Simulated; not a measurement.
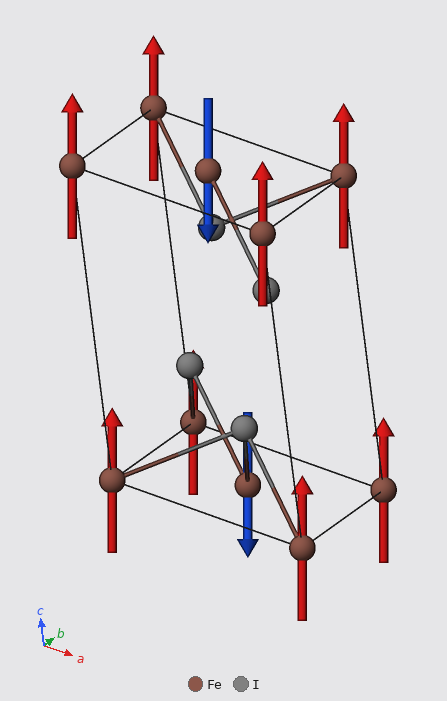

A ball-and-stick rendering, viewed slightly off an axis. The wireframe shows the cell (the run's own, in a reduced setting). Arrows are the site magnetic moments above 0.25 μB (those induced on non-metal atoms are left out); longer means larger, and red and blue are up and down (without spin-orbit coupling the axis itself is arbitrary).

This is the state reached for FeI₂. Theory: DFT PBE+U, scalar-relativistic, plane waves, PAW. Numerical settings: a basis cut at 420 eV, k-points about 0.23 Å⁻¹ apart, Gaussian smearing of 0.05 eV, U_eff = 5.00 eV on Fe d, collinear spins.

Which kind of magnetic order is this?

Antiferromagnetic (within this cell). Site moments: 1 Fe +3.6 μB and 1 Fe −3.6 μB. The net spin moment of the whole cell is 0.0 μB.

Its origin is a structure as deposited in the Crystallography Open Database. Earlier steps of the study, as a rule a relaxation of our own, may have changed the cell and positions, so they can lie some per cent off the listed ones. It was the input of a calculation with the program.

The PBE+U single point behind this (6 atoms in its input) took 58 s on 4 threads of Intel Xeon 6975P-C (Granite Rapids), with a peak memory of 3.7 GiB. Command: `dft run input.yaml --threads 4 --pin off --max-ram 9216MiB --backend cpu --events-out ev --progress --plain --runs-dir out`. The host was shared, and the program was a development build.
